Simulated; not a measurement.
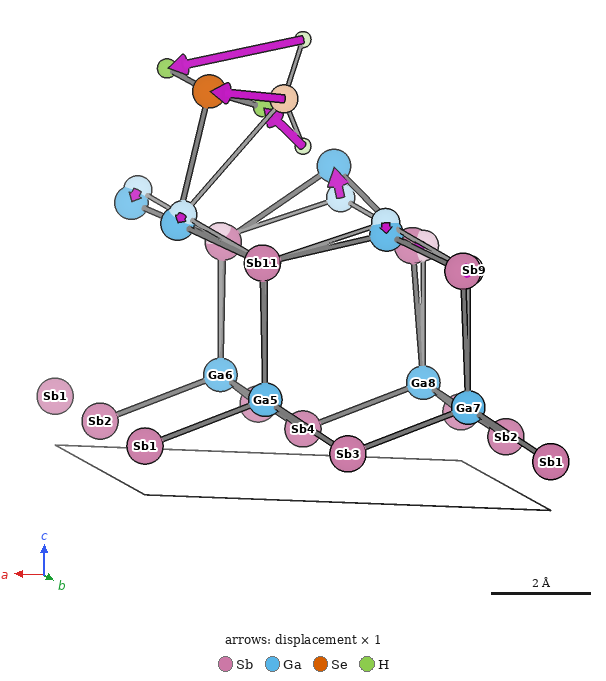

This is a constrained relaxation of a slab of composition Ga₈Sb₈H₂Se (cut from the F-43m phase). The starting structure is drawn faded, the final one solid; purple arrows show the displacements, at their true length.

The picture is a ball-and-stick view of the cell of the calculation, outlined in the plane, without the vacuum (origin shifted), seen from a free direction.

Case: 1 H2Se a cell, upright, over a hollow Sb-Ga site. The slab is the (1 1 1) face of GaSb with H2Se on it. 8 atoms are held fixed.

Method: DFT PBE+D3(BJ), scalar-relativistic, plane waves, PAW.

Input
```yaml
crystal:
  lattice:
    - [8.6680824697, 0.0, 0.0]
    - [-4.3340412349, 7.5067796209, 0.0]
    - [0.0, 0.0, 24.6076123123]
  atoms:
    - { symbol: Sb, position: [0.5, 0.0, 0.3251026511] }
    - { symbol: Sb, position: [0.5, 0.5, 0.3251026511] }
    - { symbol: Sb, position: [0.0, 0.0, 0.3251026511] }
    - { symbol: Sb, position: [0.0, 0.5, 0.3251026511] }
    - { symbol: Ga, position: [0.1666666667, 0.8333333333, 0.3610542278] }
    - { symbol: Ga, position: [0.1666666667, 0.3333333333, 0.3610542278] }
    - { symbol: Ga, position: [0.6666666667, 0.8333333333, 0.3610542278] }
    - { symbol: Ga, position: [0.6666666667, 0.3333333333, 0.3610542278] }
    - { symbol: Sb, position: [0.6666666667, 0.8333333333, 0.4751282342] }
    - { symbol: Sb, position: [0.6666666667, 0.3333333333, 0.4751282342] }
    - { symbol: Sb, position: [0.1666666667, 0.8333333333, 0.4751282342] }
    - { symbol: Sb, position: [0.1666666667, 0.3333333333, 0.4751282342] }
    - { symbol: Ga, position: [0.3333333333, 0.6666666667, 0.5059325944] }
    - { symbol: Ga, position: [0.3333333333, 0.1666666667, 0.5059325944] }
    - { symbol: Ga, position: [0.8333333333, 0.6666666667, 0.5059325944] }
    - { symbol: Ga, position: [0.8333333333, 0.1666666667, 0.5059325944] }
    - { symbol: Se, position: [0.0788213807, 0.6437450268, 0.6047678642] }
    - { symbol: H, position: [0.0, 0.5, 0.6491484398] }
    - { symbol: H, position: [0.0, 0.5, 0.5603872885] }
basis:
  ecutwfc: 420
kpoints:
  mp_grid: { grid: [3, 3, 1] }
hamiltonian:
  xc: pbe
  dispersion: d3bj
scf:
  occupations: { method: gaussian, width: 0.1 }
output:
  forces: true
  eigenvalues: true
relax:
  adjacent_minimum: "off"
  f_tol: 0.04
  max_steps: 100
  constraints: [{ sites: [0, 1, 2, 3, 4, 5, 6, 7] }]
efield:
  axis: 3
  dipole_correction: true
  ramp_width: 0.04
```

Launched with:
```bash
dft run input.yaml --threads 4 --pin off --max-ram 10240MiB --backend cpu --events-out ev --progress --plain --runs-dir out
```

Atoms of which element are displaced furthest, and by how much?

Hydrogen: up to 2.99 Å, against 1.69 Å for selenium.

What happened in the run?

The energy falls by 0.311 eV per cell of the calculation in 23 geometry steps. Largest force component: 0.94 eV/Å at the start, 0.011 eV/Å at the end. The atom that moves furthest is H18 (2.99 Å at 77° to the normal (−c side)). By element the largest moves are H 2.99 Å, Se 1.69 Å, Ga 0.67 Å, Sb 0.26 Å. The cell doesn't change. Near-neighbour distances that change, for instance: Ga13–Se17 3.222 → 2.765 Å, Sb10–Ga16 2.615 → 2.738 Å, Ga6–Sb12 2.807 → 2.716 Å, Se17–H18 1.536 → 1.485 Å. Bond angles that change, for instance: Ga8–Sb10–Ga16 106.9° → 125.5°, Sb9–Ga16–Sb10 112.0° → 94.0°, Ga6–Sb12–Ga16 106.9° → 124.7°.

Cost: the PBE+D3(BJ) relaxation behind this (19 atoms in its input) took 13 min of wall time on 4 threads of Intel Xeon 6975P-C (Granite Rapids), with a peak memory of 4.6 GiB. The host was shared with other jobs. The program was a development build.
